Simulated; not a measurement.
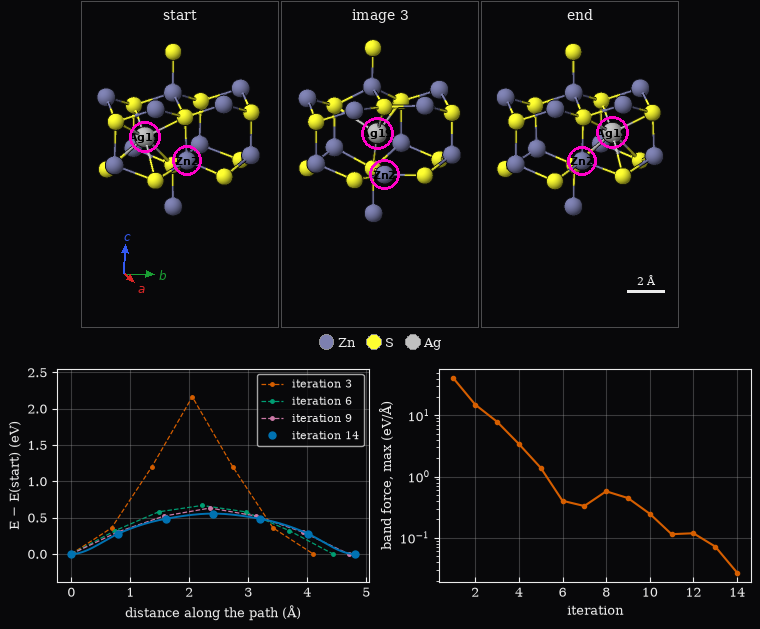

A search for the minimum-energy path of a defect cell of composition Zn9AgS9 (cell charge +1) (19 atoms in the cell) by the nudged elastic band. Images are numbered from 0 (start) to 6 (end). The plot follows the band through its iterations. Style: ball-and-stick. Shown: the atoms within 4.9 Å of the middle of the path, slightly off an axis. The atoms that move most are ringed. Bonds to atoms that aren't drawn are left out.

Level of theory: DFT PBE, scalar-relativistic, plane waves, PAW. Run with plane-wave cutoff 420 eV; k-point mesh 2 × 2 × 2; Gaussian smearing 0.02 eV; 5 movable images; climbing image.

Question: Did the band converge, and can the barrier be trusted?

Answer: The run is converged, with reservations. The band converged in 14 iterations. The largest component of the band force went from 41 to 0.027 eV/Å. The climbing image converged on the top of the path. Its curvatures weren't checked. The first iteration put the highest image at 14.34 eV. The two ends have the same energy, and the highest point, image 3, lies 0.56 eV above the start.

Limits of the set-up: the periodic images lie only 6.7 Å apart, so the values are limited by the cell's size; the cell is charged, on a uniform background, and energies carry no finite-size correction.

Cost: 5.9 min on 4 threads of Arm Neoverse V2, with other jobs on the host, peak memory 1.9 GiB.
